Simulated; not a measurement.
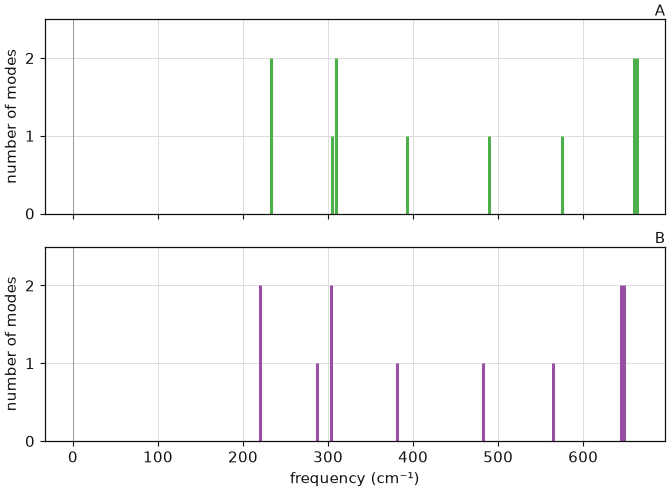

The figure compares two calculations of the zone-centre optical phonon frequencies (the three acoustic modes are left out). The first is for MgAl₂C₂, space group P-3m1 (No. 164).

Cell as given: a = 3.358 Å, b = 3.358 Å, c = 5.718 Å, α = 90.00°, β = 90.00°, γ = 120.00°; 5 atoms.

Computed with an electronic-structure code: harmonic phonon frequencies at the zone centre with atoms at rest in the given cell, without the long-range term of polar modes, the three translations left out, imaginary frequencies are negative; plane waves with PAW datasets, Γ-centred k mesh. Level: PBEsol, no spin polarisation.

wave cutoff 420 eV; k mesh 12×12×6; occupations fixed; volume relative to the relaxed cell 0.98; phonon method linear response.

In the second, the cell is expanded by 2.0 % in volume, to 11.39 Å³/atom, with its shape relaxed.

Which of A and B is the second calculation, and what did the change do?

Answer. B. The highest mode falls from 662.8 to 648.4 cm⁻¹ (−2.2 %) and the lowest optical mode falls from 232.6 to 219.5 cm⁻¹ (−5.6 %). The shift of the highest mode amounts to a Grüneisen parameter of 1.09.

Cost: of two timed runs behind this (PBEsol phonon), the shorter took 5.4 min of wall time and the longer 5.5 min, on one thread of Arm Neoverse V1. Launch command: `dft run input.yaml --threads 1 --pin off --max-ram 3072MiB --backend cpu --events-out ev --progress --plain --runs-dir out`. The hosts were shared with other jobs. The program was a development build.
